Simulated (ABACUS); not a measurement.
# Si (Im-3m) in ABACUS: reference runs

How does Si come out in PBE? The cell is run as given and disturbed.

Program: ABACUS 3.10.1. These are calculated values, not measurements. Logs are shortened: lines on timing, memory, paths and dates and some standing lists are left out, and cuts for length are marked.

**1. The crystal as given**

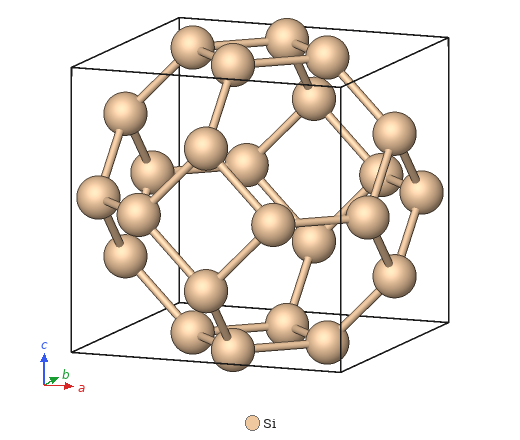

The structure, seen slightly off an axis (silicon light orange).

This isn't the form of Si at room conditions, which is diamond.

**2. Single point, PBE**

INPUT

```
INPUT_PARAMETERS
suffix              Si
calculation         scf
basis_type          pw
pseudo_dir          ./
symmetry            1
dft_functional      pbe
ecutwfc             36
pseudo_rcut         10
nspin               1
nbands              16
ks_solver           dav
smearing_method     fd
smearing_sigma      0.00367493
scf_thr             1e-08
scf_nmax            100
mixing_type         broyden
mixing_beta         0.7
cal_force           1
cal_stress          1
out_chg             1
out_pot             2
out_elf             1
```

STRU

```
ATOMIC_SPECIES
Si 28.0850 Si.upf

LATTICE_CONSTANT
1.8897261246

LATTICE_VECTORS
-3.3360831900 3.3360831900 3.3360831900
3.3360831900 -3.3360831900 3.3360831900
3.3360831900 3.3360831900 -3.3360831900

ATOMIC_POSITIONS
Direct

Si
0.0
6
0.5000000000 0.7500000000 0.2500000000 1 1 1
0.2500000000 0.7500000000 0.5000000000 1 1 1
0.2500000000 0.5000000000 0.7500000000 1 1 1
0.5000000000 0.2500000000 0.7500000000 1 1 1
0.7500000000 0.5000000000 0.2500000000 1 1 1
0.7500000000 0.2500000000 0.5000000000 1 1 1
```

KPT

```
K_POINTS
0
Gamma
6 6 6 0 0 0
```

Potentials or basis: PseudoDojo NC SR 0.4.1 PBE standard, plane waves.

Started as:

```console
OMP_NUM_THREADS=1 mpirun -np 4 abacus > log
```

running log:

```text
ABACUS v3.10.1

               Atomic-orbital Based Ab-initio Computation at UStc

 ------------------------------------------------------------------------------------

 READING GENERAL INFORMATION
                           global_out_dir = OUT.Si/
                           global_in_card = INPUT
                               pseudo_dir = ./
                              orbital_dir =
                                    DSIZE = 4
                                    GSIZE = 1

 READING UNITCELL INFORMATION
                                    ntype = 1
                  lattice constant (Bohr) = 1.88973
              lattice constant (Angstrom) = 1

 READING ATOM TYPE 1
                               atom label = Si
                      L=0, number of zeta = 1
                      L=1, number of zeta = 1
                      L=2, number of zeta = 1
             number of atom for this type = 6

                        TOTAL ATOM NUMBER = 6
DIRECT COORDINATES
    atom                   x                   y                   z     mag                  vx                  vy                  vz
taud_Si1            0.5000000000        0.7500000000        0.2500000000  0.0000        0.0000000000        0.0000000000        0.0000000000
taud_Si2            0.2500000000        0.7500000000        0.5000000000  0.0000        0.0000000000        0.0000000000        0.0000000000
taud_Si3            0.2500000000        0.5000000000        0.7500000000  0.0000        0.0000000000        0.0000000000        0.0000000000
taud_Si4            0.5000000000        0.2500000000        0.7500000000  0.0000        0.0000000000        0.0000000000        0.0000000000
taud_Si5            0.7500000000        0.5000000000        0.2500000000  0.0000        0.0000000000        0.0000000000        0.0000000000
taud_Si6            0.7500000000        0.2500000000        0.5000000000  0.0000        0.0000000000        0.0000000000        0.0000000000

                          Volume (Bohr^3) = 1002.23
                             Volume (A^3) = 148.515

 Lattice vectors: (Cartesian coordinate: in unit of a_0)
             -3.33608            +3.33608            +3.33608
             +3.33608            -3.33608            +3.33608
             +3.33608            +3.33608            -3.33608
 Reciprocal vectors: (Cartesian coordinate: in unit of 2 pi/a_0)
                   +0           +0.149876           +0.149876
            +0.149876                  +0           +0.149876
            +0.149876           +0.149876                  +0
 The esolver type has been set to : ksdft_pw

                PAO radial cut off (Bohr) = 10

 Read in pseudopotential file is Si.upf
                     pseudopotential type = NC
          exchange-correlation functional = PBE
                 nonlocal core correction = 1
                        valence electrons = 4
                                     lmax = 2
                           number of zeta = 2
                     number of projectors = 6
                           L of projector = 0
                           L of projector = 0
                           L of projector = 1
                           L of projector = 1
                           L of projector = 2
                           L of projector = 2
     initial pseudo atomic orbital number = 24

 SETUP THE ELECTRONS NUMBER
            electron number of element Si = 4
      total electron number of element Si = 24
            AUTOSET number of electrons:  = 24
                           occupied bands = 12
                                   NBANDS = 16
                                   NLOCAL = 54

 SETUP THE PLANE WAVE BASIS
 energy cutoff for charge/potential (unit:Ry) = 144
            fft grid for charge/potential = [ 45, 45, 45 ]
                        fft grid division = [ 1, 1, 1 ]
        big fft grid for charge/potential = [ 45, 45, 45 ]
                                     nbxx = 24300
                                     nrxx = 24300

 SETUP PLANE WAVES FOR CHARGE/POTENTIAL
                    number of plane waves = 29101
                         number of sticks = 1279

 PARALLEL PW FOR CHARGE/POTENTIAL
     PROC   COLUMNS(POT)             PW
        1            320           7275
        2            320           7275
        3            320           7275
        4            319           7276
 --------------- sum -------------------
        4           1279          29101
                            number of |g| = 262
                                  max |g| = 12.9836
                                  min |g| = 0

----------- Double Check Mixing Parameters Begin ------------
mixing_type: broyden
mixing_beta: 0.7
mixing_gg0: 1
mixing_gg0_min: 0.1
mixing_ndim: 8
----------- Double Check Mixing Parameters End ------------

[... 27 lines left out ...]

 SETUP K-POINTS
                                    nspin = 1
                   Input type of k points = Monkhorst-Pack(Gamma)
                                   nkstot = 216
                       right hand lattice = 1
(for reciprocal lattice: )
                             BRAVAIS TYPE = 3
                     BRAVAIS LATTICE NAME = 03. Cubic F (face-centered)
                                    ibrav = 3
                       right hand lattice = 1
(for k-lattice: )
                             BRAVAIS TYPE = 3
                     BRAVAIS LATTICE NAME = 03. Cubic F (face-centered)
                                    ibrav = 3
                       right hand lattice = 1
                        ROTATION MATRICES = 48
                               nkstot_ibz = 16
K-POINTS REDUCTION ACCORDING TO SYMMETRY
     IBZ    DIRECT_X    DIRECT_Y    DIRECT_Z  WEIGHT  ibz2bz
       1  0.00000000  0.00000000  0.00000000  0.0046       0
       2 -0.16666667  0.16666667  0.00000000  0.0556       1
       3 -0.33333333  0.33333333  0.00000000  0.0556       2
       4  0.50000000  0.50000000  0.00000000  0.0278       3
       5 -0.33333333  0.16666667  0.16666667  0.1111       7
       6  0.50000000  0.33333333  0.16666667  0.2222       8
[... 8 lines left out ...]
      15  0.50000000  0.50000000  0.33333333  0.0556      93
      16  0.50000000  0.50000000  0.50000000  0.0046     129

                               nkstot now = 16
[... K-POINTS DIRECT COORDINATES: 16 rows ...]

           k-point number in this process = 16
       minimum distributed K point number = 16
[... stars of the k points ...]

[... K-POINTS CARTESIAN COORDINATES: 16 rows ...]

[... K-POINTS DIRECT COORDINATES: 16 rows ...]

 SETUP PLANE WAVES FOR WAVE FUNCTIONS
     energy cutoff for wavefunc (unit:Ry) = 36
              fft grid for wave functions = [ 45, 45, 45 ]
                    number of plane waves = 5425
                         number of sticks = 411

 PARALLEL PW FOR WAVE FUNCTIONS
     PROC   COLUMNS(POT)             PW
        1            102           1354
        2            103           1357
        3            103           1357
        4            103           1357
 --------------- sum -------------------
        4            411           5425

 SETUP NONLOCAL PSEUDOPOTENTIALS IN PLANE WAVE BASIS
 Si non-local projectors:
 projector 1 L=0
 projector 2 L=0
 projector 3 L=1
 projector 4 L=1
 projector 5 L=2
 projector 6 L=2
      TOTAL NUMBER OF NONLOCAL PROJECTORS = 108

 Init Non-Local PseudoPotential table :
 Init Non-Local-Pseudopotential done.

                                     npwx = 921

 Make real space PAO into reciprocal space.
       max mesh points in Pseudopotential = 1001
     dq(describe PAO in reciprocal space) = 0.01
                                    max q = 724

 number of pseudo atomic orbitals for Si is 2
WARNING: norm of atomic wavefunction # 2 of atomic type Si is 0.999847, renormalized

 -------------------------------------------
 SELF-CONSISTENT
 -------------------------------------------
                                 init_chg = atomic

 PW ALGORITHM --------------- ION=   1  ELEC=   1--------------------------------
 Notice: Threshold on eigenvalues was too large.
 hsover_error=0.24 > DRHO=0.220545
 Origin diag ethr = 0.01
 New diag ethr = 0.000918939

 Density error is 0.227332711032
                          Error Threshold = 0.000918939448255
----------------------------------------------------------
     Energy           Rydberg                 eV
----------------------------------------------------------
 E_KohnSham     -50.6671672871       -689.3621766238
 E_Harris       -49.1937634619       -669.3154891454
 E_Fermi        0.2688013525         3.6572300239
----------------------------------------------------------
[... 75 lines left out ...]
 Density error is 9.82211885101e-09
                          Error Threshold = 3.80619292218e-10
----------------------------------------------------------
     Energy           Rydberg                 eV
----------------------------------------------------------
 E_KohnSham     -50.6759947271       -689.4822801065
 E_KS(sigma->0) -50.6758821796       -689.4807488191
 E_Harris       -50.6757289356       -689.4786638277
 E_band         -1.2402704009        -16.8747445129
 E_one_elec     1.0380722430         14.1236974400
 E_Hartree      8.5114804437         115.8046324498
 E_xc           -18.4805222309       -251.4404043563
 E_Ewald        -41.7448000878       -567.9671430652
 E_entropy(-TS) -0.0002250950        -0.0030625748
 E_descf        0.0000000000         0.0000000000
 E_exx          0.0000000000         0.0000000000
 E_Fermi        0.3221669447         4.3833061553
----------------------------------------------------------

 charge density convergence is achieved
 final etot is -689.48228011 eV
 EFERMI = 4.3833061553 eV
The vacuum level is 6.7829796593 eV

 STATE ENERGY(eV) AND OCCUPATIONS    NSPIN == 1
 1/16 kpoint (Cartesian) = 0.0000 0.0000 0.0000 (891 pws)
       1       -7.45161     0.00925926
       2       -2.91274     0.00925926
       3       -2.91274     0.00925926
       4       -2.78204     0.00925926
       5       -2.78204     0.00925926
       6       -2.78204     0.00925926
[... 8 lines left out ...]
      15        6.37867    4.31551e-20
      16        7.20737    2.73559e-27
[... 76 lines left out ...]
       3       -4.41891       0.444444
       4       -2.46937       0.444444
       5       -1.24491       0.444444
       6       0.205509       0.444444
[... 8 lines left out ...]
      15        6.76990    8.28095e-22
      16        7.19062    1.83559e-25

[... levels at 10 further k points ...]

------------------------------------------------------------------------------------------
 TOTAL-FORCE (eV/Angstrom)
------------------------------------------------------------------------------------------
                       Si1         0.0000000000         0.0000000000         0.0000000000
                       Si2         0.0000000000         0.0000000000         0.0000000000
                       Si3         0.0000000000         0.0000000000         0.0000000000
                       Si4         0.0000000000         0.0000000000         0.0000000000
                       Si5         0.0000000000         0.0000000000         0.0000000000
                       Si6         0.0000000000         0.0000000000         0.0000000000
------------------------------------------------------------------------------------------

----------------------------------------------------------------
 TOTAL-STRESS (KBAR)
----------------------------------------------------------------
        18.8862669345         0.0000000000         0.0000000000
         0.0000000000        18.8862669345        -0.0000000000
        -0.0000000000        -0.0000000000        18.8862669345
----------------------------------------------------------------
 TOTAL-PRESSURE: 18.886267 KBAR

 --------------------------------------------
 !FINAL_ETOT_IS -689.4822801064675559 eV
 --------------------------------------------
```

Wall time 4.8 s (4 MPI ranks of Intel Xeon 6975P-C (Granite Rapids), shared host); peak memory 0.24 GiB.

Results:

- Free energy: -689.4823 eV
- Pressure: 1.9 GPa
- Band gap on the k mesh: 0.11 eV, indirect (least direct gap 0.35 eV)

Axes a, b and c in the maps are those of the conventional cell.

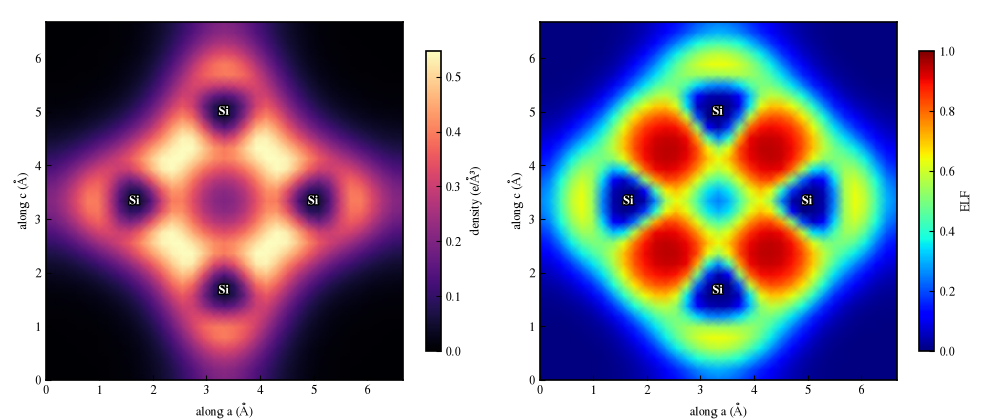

Density (left) and ELF (right) in the ac plane at y = 0.000 (fractional), which holds Si. Only atoms in the plane are labelled. Both are smooth pseudo-fields of the valence electrons: close to the nuclei they are not physical.

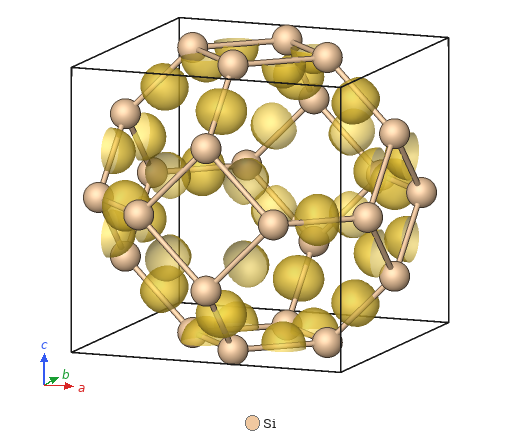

Surface of ELF = 0.85, just under the lower of the main maxima, in one cell; it is cut at the cell's faces.

The highest ELF values outside the cores: 0.95 on the Si–Si line, 1.2 Å from Si.

A k mesh can miss the band edges.

[end of part 1 of 2]
